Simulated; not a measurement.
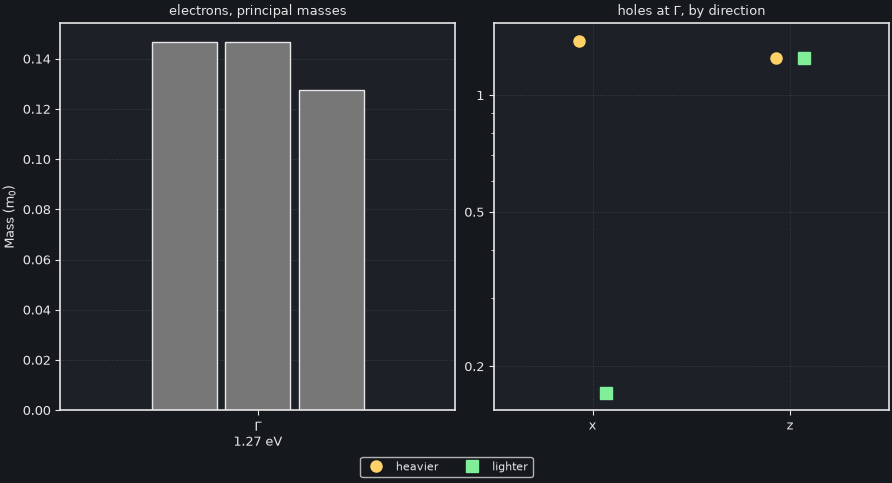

Effective masses at the band extrema of wurtzite CuI, space group P6_3mc, 4 atoms in the cell, in a cell relaxed beforehand (a = 4.130 Å, c = 6.814 Å (hexagonal axes)), in units of the free-electron mass, from finite differences of the levels. Left, the three principal masses of each conduction valley, with its energy above the valence top; right, the masses of the bands that meet at the valence top.

LDA, all-electron LAPW, no spin polarisation, no spin-orbit coupling, 6×6×4 k mesh.

**What are the masses of the lowest valley?**

It lies at Γ, 1.27 eV above the valence top, with one mass of 0.128 and two of 0.147. Its 1 equivalent valley gives a density-of-states mass N^(2/3) (m1 m2 m3)^(1/3) = 0.14.

**How do the hole masses depend on direction?**

Along x (in the plane) 1.38 and 0.171; along z (along c) 1.25 and 1.25.

Not shown: a further valence band at Γ, 0.105 eV under the top.

Spin-orbit coupling is left out, which matters for I. LDA, GGA and most meta-GGA functionals understate gaps. The usual form of CuI is zincblende. Without spin-orbit coupling the bands that meet at the top aren't the heavy and light holes of experiment. An understated gap makes light masses too light.

Timing: the run behind this (4 atoms in its input) took 43 s (wall time) on one thread of Intel Xeon Platinum 8375C (Ice Lake), with a peak memory of 0.49 GiB. The command was `dft run input.yaml --threads 1 --pin off --max-ram 3072MiB --backend cpu --events-out ev --progress --plain --runs-dir out`. The host was shared with other jobs. The program was a development build.
